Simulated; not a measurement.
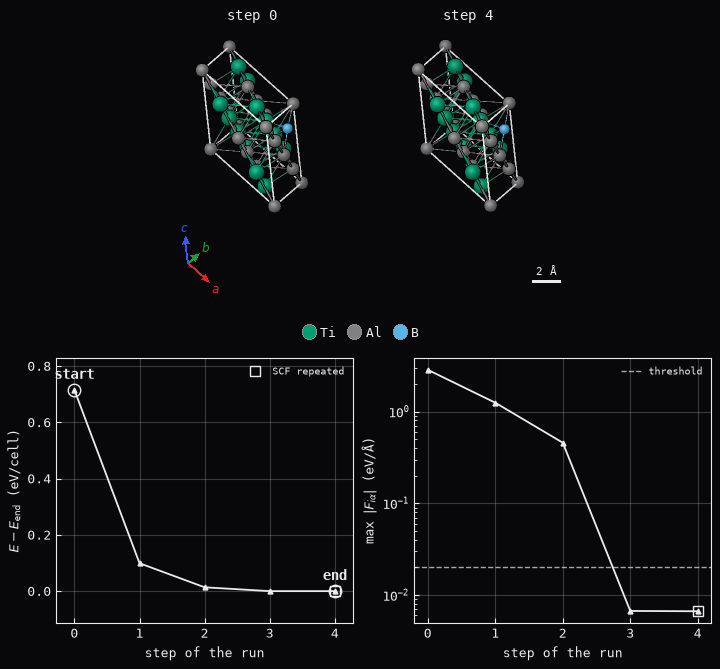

First and last geometry of a relaxation of a defect cell of composition Ti8Al8B, with the history of the run. Style: ball-and-stick. Shown: the cell of the calculation, slightly off an axis.

Case: B interstitial, charge +0, atoms relaxed.

Method: DFT PBE, scalar-relativistic, plane waves, PAW. Set-up: plane-wave cutoff 420 eV; k-point mesh 4 × 4 × 4; occupations gaussian; smearing width 0.1 eV; mesh shifted by (0.5, 0.5, 0.5); no spin polarisation; atoms relaxed in a fixed cell; force threshold 0.02 eV/Å; at most 60 steps.

Q: Did the run converge, and what did it change?

A: It converged. After 3 accepted moves (4 points after the start) the energy has fallen by 0.715 eV per cell of the calculation. Largest force component: 2.9 eV/Å at the start, 0.0067 eV/Å at the end. 1 step only repeated the SCF at the same geometry. The largest move is that of a Ti atom, 0.12 Å along [−1 −1 0]. By element the largest moves are Ti 0.12 Å, B 0.11 Å, Al 0.05 Å. The cell stays as it was. Some distances before and after: B–Ti 1.888 → 2.105 Å, Ti–Ti 2.822 → 2.976 Å, B–Ti 1.974 → 2.105 Å, Al–Ti 2.853 → 2.965 Å. Among the angles between lasting bonds that change: Ti–B–Ti 173.6° → 179.9°, Al–B–Al 173.8° → 179.9°, Ti–B–Al 94.0° → 90.1°.

Limits of the set-up: the periodic images lie only 7.0 Å apart, so the values are limited by the cell's size.

Time and hardware: a run of the PBE relaxation behind this (17 atoms in its input) took 68 s on 4 threads of Intel Xeon Platinum 8488C (Sapphire Rapids), with a peak memory of 1.1 GiB. The command was `dft run input.yaml --threads 4 --pin off --max-ram 8192MiB --backend cpu --events-out ev --progress --plain --runs-dir out`. The host was shared, and the program was a development build.
